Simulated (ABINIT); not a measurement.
## Geometry relaxation, with input and output: GaP (part 1 of 2)

The run: geometry relaxation of GaP (F-43m, 2 atoms in the cell). Method and program: Kohn-Sham DFT of a periodic cell, PBE, JTH PAW PBE v2.0, no spin polarisation (ABINIT 10.8.3).

The structure derives from an entry of the Crystallography Open Database.

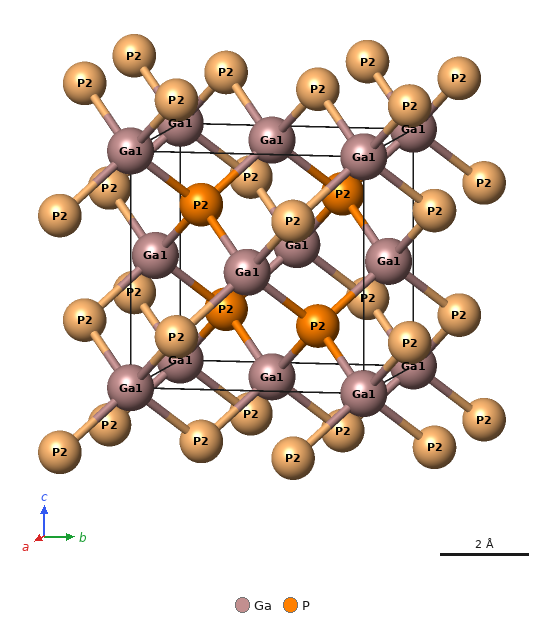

*The structure as given in the input (ball-and-stick view of the cell 4 times as large as that of the calculation, set on its symmetry axes, seen slightly off an axis; neighbours outside the cell are drawn fainter; atoms are numbered from 1 in the order of the input). An atom can appear more than once, as a periodic image.*

### The input
```
# Pseudopotentials
pp_dirpath "./"
pseudos "Ga.GGA_PBE-JTH.xml, P.GGA_PBE-JTH.xml"

# Structure
acell 3*1.0
rprim
     0.0000000000     5.1499761211     5.1499761211
     5.1499761211     0.0000000000     5.1499761211
     5.1499761211     5.1499761211     0.0000000000
ntypat 2
znucl 31 15
natom 2
typat 1 2
xred
     0.0000000000     0.0000000000     0.0000000000
     0.7500000000     0.7500000000     0.7500000000
chkprim 0
chksymtnons 0
tolsym 1.0e-6

# Plane-wave basis
ecut 544.227725 eV
pawecutdg 40.0
pawxcdev 0

# k points
kptopt 1
ngkpt 8 8 8
nshiftk 1
shiftk 0.0 0.0 0.0

# Exchange and correlation
ixc 11

# Bands and occupations
nband 13
occopt 3
tsmear 0.05 eV

# SCF cycle
nstep 100
tolvrs 1.0e-9

# Output
iomode 3
prtwf 0
prtden 0
prteig 0
prtebands 0

# Relaxation
ionmov 22
ntime 60
tolmxf 0.0001
optcell 2
dilatmx 1.08
ecutsm 0.5
```

Run on 1 thread of Arm Neoverse V1, 24 GiB of memory available, shared host.

Launch command:
```bash
abinit run.abi > log 2>&1
```

### The program's output
```
.Version 10.8.3 of ABINIT
 Symmetries : space group F-4 3 m (#216); Bravais cF (face-center cubic)
================================================================================
 Values of the parameters that define the memory need of the present run
     intxc =       0    ionmov =      22      iscf =      17    lmnmax =      18
     lnmax =       6     mgfft =      32  mpssoang =       3    mqgrid =    3001
     natom =       2  nloc_mem =       2    nspden =       1   nspinor =       1
    nsppol =       1      nsym =      24    n1xccc =       1    ntypat =       2
    occopt =       3   xclevel =       2
       mpw =        1480          nfft =       32768          nkpt =          29
 PAW method is used; the additional fine FFT grid is defined by:
   mgfftf=        48    nfftf =    110592
================================================================================
================================================================================

--------------------------------------------------------------------------------
------------- Echo of variables that govern the present computation ------------
--------------------------------------------------------------------------------
 -outvars: echo values of preprocessed input variables --------
            acell      1.0000000000E+00  1.0000000000E+00  1.0000000000E+00 Bohr
              amu      6.97230000E+01  3.09737620E+01
          chkprim           0
      chksymtnons           0
          dilatmx      1.08000000E+00
             ecut      2.00000000E+01 Hartree
           ecutsm      5.00000000E-01 Hartree
           ionmov          22
              ixc          11
         kptrlatt        8    0    0      0    8    0      0    0    8
          kptrlen      5.82653286E+01
            natom           2
            nband          13
            ngfft          32      32      32
          ngfftdg          48      48      48
             nkpt          29
            nstep         100
             nsym          24
            ntime          60
           ntypat           2
           occopt           3
          optcell           2
        pawecutdg      4.00000000E+01 Hartree
         pawxcdev           0
           prtden           0
        prtebands           0
           prteig           0
            prtwf           0
            rprim      0.0000000000E+00  5.1499761211E+00  5.1499761211E+00
                       5.1499761211E+00  0.0000000000E+00  5.1499761211E+00
                       5.1499761211E+00  5.1499761211E+00  0.0000000000E+00
          spgroup         216
           tolmxf      1.00000000E-04
           tolsym      1.00000000E-06
           tolvrs      1.00000000E-09
           tsmear      1.83746611E-03 Hartree
            typat      1  2
           useylm           1
           xangst      0.0000000000E+00  0.0000000000E+00  0.0000000000E+00
                       4.0878749972E+00  4.0878749972E+00  4.0878749972E+00
            xcart      0.0000000000E+00  0.0000000000E+00  0.0000000000E+00
                       7.7249641816E+00  7.7249641816E+00  7.7249641816E+00
             xred      0.0000000000E+00  0.0000000000E+00  0.0000000000E+00
                       7.5000000000E-01  7.5000000000E-01  7.5000000000E-01
            znucl       31.00000   15.00000

================================================================================

 chkinp: Checking input parameters for consistency.

================================================================================
== DATASET  1 ==================================================================

--- !DatasetInfo
iteration_state: {dtset: 1, }
dimensions: {natom: 2, nkpt: 29, mband: 13, nsppol: 1, nspinor: 1, nspden: 1, mpw: 1480, }
cutoff_energies: {ecut:  20.0, pawecutdg:  40.0, }
electrons: {nelect:   1.80000000E+01, charge:   0.00000000E+00, occopt:   3.00000000E+00, tsmear:   1.83746611E-03, }
meta: {optdriver: 0, ionmov: 22, optcell: 2, iscf: 17, paral_kgb: 0, }
...

 Exchange-correlation functional for the present dataset will be:
  GGA: Perdew-Burke-Ernzerhof functional - ixc=11
  J.P.Perdew, K.Burke, M.Ernzerhof, PRL 77, 3865 (1996)

 Real(R)+Recip(G) space primitive vectors, cartesian coordinates (Bohr,Bohr^-1):
 R(1)=  0.0000000  5.1499761  5.1499761  G(1)= -0.0970878  0.0970878  0.0970878
 R(2)=  5.1499761  0.0000000  5.1499761  G(2)=  0.0970878 -0.0970878  0.0970878
 R(3)=  5.1499761  5.1499761  0.0000000  G(3)=  0.0970878  0.0970878 -0.0970878
 Unit cell volume ucvol=  2.7317795E+02 bohr^3
 Angles (23,13,12)=  6.00000000E+01  6.00000000E+01  6.00000000E+01 degrees

 Coarse grid specifications (used for wave-functions):

 getcut: wavevector=  0.0000  0.0000  0.0000  ngfft=  32  32  32
         ecut(hartree)=     23.328   => boxcut(ratio)=   2.02081

 Fine grid specifications (used for densities):

 getcut: wavevector=  0.0000  0.0000  0.0000  ngfft=  48  48  48
         ecut(hartree)=     46.656   => boxcut(ratio)=   2.14339

--- Pseudopotential description ------------------------------------------------
- pspini: atom type   1  psp file is ./Ga.GGA_PBE-JTH.xml
 Pseudopotential format is: paw10
 basis_size (lnmax)=  6 (lmn_size= 18), orbitals=   0   0   1   1   2   2
 Spheres core radius: rc_sph= 2.10359248
 Shapefunction is BESSEL type: shapef(r,l)=aa(1,l)*jl(q(1,l)*r)+aa(2,l)*jl(q(2,l)*r)
 Radius for shape functions =  1.80829011
 Compensation charge density is not taken into account in XC energy/potential

- pspini: atom type   2  psp file is ./P.GGA_PBE-JTH.xml
 Pseudopotential format is: paw10
 basis_size (lnmax)=  4 (lmn_size=  8), orbitals=   0   0   1   1
 Spheres core radius: rc_sph= 1.60765221
 Shapefunction is SIN type: shapef(r)=[sin(pi*r/rshp)/(pi*r/rshp)]**2
 Radius for shape functions =  1.60765221
 Compensation charge density is not taken into account in XC energy/potential

   4.33120550E+02                                ecore*ucvol(ha*bohr**3)
--------------------------------------------------------------------------------

================================================================================

=== [ionmov=22] Limited-memory Broyden-Fletcher-Goldfarb-Shanno method
================================================================================

--- Iteration: ( 1/60) Internal Cycle: (1/1)
--------------------------------------------------------------------------------

---SELF-CONSISTENT-FIELD CONVERGENCE--------------------------------------------

--- !BeginCycle
iteration_state: {dtset: 1, itime: 1, icycle: 1, }
solver: {iscf: 17, nstep: 100, nline: 4, wfoptalg: 10, }
tolerances: {tolvrs: 1.00E-09, }
...

     iter   Etot(hartree)      deltaE(h)  residm     nres2
 ETOT  1  -85.716871764093    -8.572E+01 2.594E-01 4.805E+00
 ETOT  2  -85.774727159220    -5.786E-02 6.573E-03 5.551E-01
 ETOT  3  -85.774470095699     2.571E-04 1.173E-03 5.858E-02
 ETOT  4  -85.774535303054    -6.521E-05 8.742E-04 7.821E-03
 ETOT  5  -85.774548789467    -1.349E-05 1.534E-04 1.622E-03
 ETOT  6  -85.774571435475    -2.265E-05 1.076E-04 3.919E-05
 ETOT  7  -85.774571566599    -1.311E-07 1.600E-05 4.433E-06
 ETOT  8  -85.774571644475    -7.788E-08 1.104E-05 1.794E-07
 ETOT  9  -85.774571646181    -1.706E-09 1.594E-06 1.518E-08
 ETOT 10  -85.774571646277    -9.531E-11 1.136E-06 1.597E-09
 ETOT 11  -85.774571646296    -1.891E-11 1.617E-07 2.177E-10

 At SCF step   11       nres2   =  2.18E-10 < tolvrs=  1.00E-09 =>converged.

 Cartesian components of stress tensor (hartree/bohr^3)
  sigma(1 1)= -8.81034755E-05  sigma(3 2)=  0.00000000E+00
  sigma(2 2)= -8.81034755E-05  sigma(3 1)=  0.00000000E+00
  sigma(3 3)= -8.81034755E-05  sigma(2 1)=  0.00000000E+00

--- !ResultsGS
iteration_state: {dtset: 1, itime: 1, icycle: 1, }
comment   : Summary of ground state results
lattice_vectors:
- [  0.0000000,   5.1499761,   5.1499761, ]
- [  5.1499761,   0.0000000,   5.1499761, ]
- [  5.1499761,   5.1499761,   0.0000000, ]
lattice_lengths: [   7.28317,    7.28317,    7.28317, ]
lattice_angles: [ 60.000,  60.000,  60.000, ] # degrees, (23, 13, 12)
lattice_volume:   2.7317795E+02
convergence: {deltae: -1.891E-11, res2:  2.177E-10, residm:  1.617E-07, diffor: null, }
etotal    :  -8.57745716E+01
entropy   :   0.00000000E+00
fermie    :   2.17711711E-01
cartesian_stress_tensor: # hartree/bohr^3
- [ -8.81034755E-05,   0.00000000E+00,   0.00000000E+00, ]
- [  0.00000000E+00,  -8.81034755E-05,   0.00000000E+00, ]
- [  0.00000000E+00,   0.00000000E+00,  -8.81034755E-05, ]
pressure_GPa:   2.5921E+00
xred      :
- [  0.0000E+00,   0.0000E+00,   0.0000E+00, Ga]
- [  7.5000E-01,   7.5000E-01,   7.5000E-01,  P]
cartesian_forces: # hartree/bohr
- [ -0.00000000E+00,  -0.00000000E+00,  -0.00000000E+00, ]
- [ -0.00000000E+00,  -0.00000000E+00,  -0.00000000E+00, ]
force_length_stats: {min:   0.00000000E+00, max:   0.00000000E+00, mean:   0.00000000E+00, }
...

 Integrated electronic density in atomic spheres:
 ------------------------------------------------
 Atom  Sphere_radius  Integrated_density
    1        2.10359         11.07738341
    2        1.60765          1.57376184

---OUTPUT-----------------------------------------------------------------------

 Cartesian coordinates (xcart) [bohr]
  0.00000000000000E+00  0.00000000000000E+00  0.00000000000000E+00
  7.72496418165000E+00  7.72496418165000E+00  7.72496418165000E+00
 Reduced coordinates (xred)
  0.00000000000000E+00  0.00000000000000E+00  0.00000000000000E+00
  7.50000000000000E-01  7.50000000000000E-01  7.50000000000000E-01
 Cartesian forces (fcart) [Ha/bohr]; max,rms= 0.00000E+00 0.00000E+00 (free atoms)
 -0.00000000000000E+00 -0.00000000000000E+00 -0.00000000000000E+00
 -0.00000000000000E+00 -0.00000000000000E+00 -0.00000000000000E+00
 Gradient of E wrt nuclear positions in reduced coordinates (gred)
  0.00000000000000E+00  0.00000000000000E+00  0.00000000000000E+00
  0.00000000000000E+00  0.00000000000000E+00  0.00000000000000E+00
 Scale of Primitive Cell (acell) [bohr]
  1.00000000000000E+00  1.00000000000000E+00  1.00000000000000E+00
 Real space primitive translations (rprimd) [bohr]
  0.00000000000000E+00  5.14997612110000E+00  5.14997612110000E+00
  5.14997612110000E+00  0.00000000000000E+00  5.14997612110000E+00
  5.14997612110000E+00  5.14997612110000E+00  0.00000000000000E+00
 Unitary Cell Volume (ucvol) [Bohr^3]=  2.73177950048868E+02
 Angles (23,13,12)= [degrees]
  6.00000000000000E+01  6.00000000000000E+01  6.00000000000000E+01
 Lengths [Bohr]
  7.28316607635720E+00  7.28316607635720E+00  7.28316607635720E+00
 Stress tensor in cartesian coordinates (strten) [Ha/bohr^3]
 -8.81034754718693E-05  0.00000000000000E+00  0.00000000000000E+00
  0.00000000000000E+00 -8.81034754718710E-05  0.00000000000000E+00
  0.00000000000000E+00  0.00000000000000E+00 -8.81034754718702E-05
 Total energy (etotal) [Ha]= -8.57745716462955E+01

--- Iteration: ( 2/60) Internal Cycle: (1/1)
--------------------------------------------------------------------------------

---SELF-CONSISTENT-FIELD CONVERGENCE--------------------------------------------

--- !BeginCycle
iteration_state: {dtset: 1, itime: 2, icycle: 1, }
solver: {iscf: 17, nstep: 100, nline: 4, wfoptalg: 10, }
tolerances: {tolvrs: 1.00E-09, }
...

     iter   Etot(hartree)      deltaE(h)  residm     nres2
 ETOT  1  -85.776026250264    -8.578E+01 2.193E-05 3.332E-01
 ETOT  2  -85.774885558843     1.141E-03 8.885E-06 2.268E-02
 ETOT  3  -85.774744733191     1.408E-04 6.663E-05 8.709E-03
 ETOT  4  -85.774730138706     1.459E-05 1.095E-05 8.835E-04
 ETOT  5  -85.774736562765    -6.424E-06 4.362E-07 5.932E-05
 ETOT  6  -85.774737394005    -8.312E-07 3.025E-08 1.113E-05
 ETOT  7  -85.774737576192    -1.822E-07 3.165E-09 4.261E-07
 ETOT  8  -85.774737580434    -4.242E-09 5.626E-10 3.916E-08
 ETOT  9  -85.774737581023    -5.893E-10 9.566E-11 7.230E-09
 ETOT 10  -85.774737581049    -2.653E-11 1.965E-11 4.322E-10

 At SCF step   10       nres2   =  4.32E-10 < tolvrs=  1.00E-09 =>converged.

 Cartesian components of stress tensor (hartree/bohr^3)
  sigma(1 1)= -6.47867884E-05  sigma(3 2)=  0.00000000E+00
  sigma(2 2)= -6.47867884E-05  sigma(3 1)=  0.00000000E+00
  sigma(3 3)= -6.47867884E-05  sigma(2 1)=  0.00000000E+00

--- !ResultsGS
iteration_state: {dtset: 1, itime: 2, icycle: 1, }
comment   : Summary of ground state results
lattice_vectors:
- [  0.0000000,   5.1635880,   5.1635880, ]
- [  5.1635880,   0.0000000,   5.1635880, ]
- [  5.1635880,   5.1635880,   0.0000000, ]
lattice_lengths: [   7.30242,    7.30242,    7.30242, ]
lattice_angles: [ 60.000,  60.000,  60.000, ] # degrees, (23, 13, 12)
lattice_volume:   2.7534979E+02
convergence: {deltae: -2.653E-11, res2:  4.322E-10, residm:  1.965E-11, diffor: null, }
etotal    :  -8.57747376E+01
entropy   :   0.00000000E+00
fermie    :   2.14648961E-01
cartesian_stress_tensor: # hartree/bohr^3
- [ -6.47867884E-05,   0.00000000E+00,   0.00000000E+00, ]
- [  0.00000000E+00,  -6.47867884E-05,   0.00000000E+00, ]
- [  0.00000000E+00,   0.00000000E+00,  -6.47867884E-05, ]
pressure_GPa:   1.9061E+00
xred      :
- [  0.0000E+00,   0.0000E+00,   0.0000E+00, Ga]
- [  7.5000E-01,   7.5000E-01,   7.5000E-01,  P]
cartesian_forces: # hartree/bohr
- [  6.51834829E-30,   2.86178979E-46,  -6.51834829E-30, ]
- [ -6.51834829E-30,  -2.86178979E-46,   6.51834829E-30, ]
force_length_stats: {min:   9.21833655E-30, max:   9.21833655E-30, mean:   9.21833655E-30, }
...

 Integrated electronic density in atomic spheres:
 ------------------------------------------------
 Atom  Sphere_radius  Integrated_density
    1        2.10359         11.08124381
    2        1.60765          1.57278145

---OUTPUT-----------------------------------------------------------------------
```
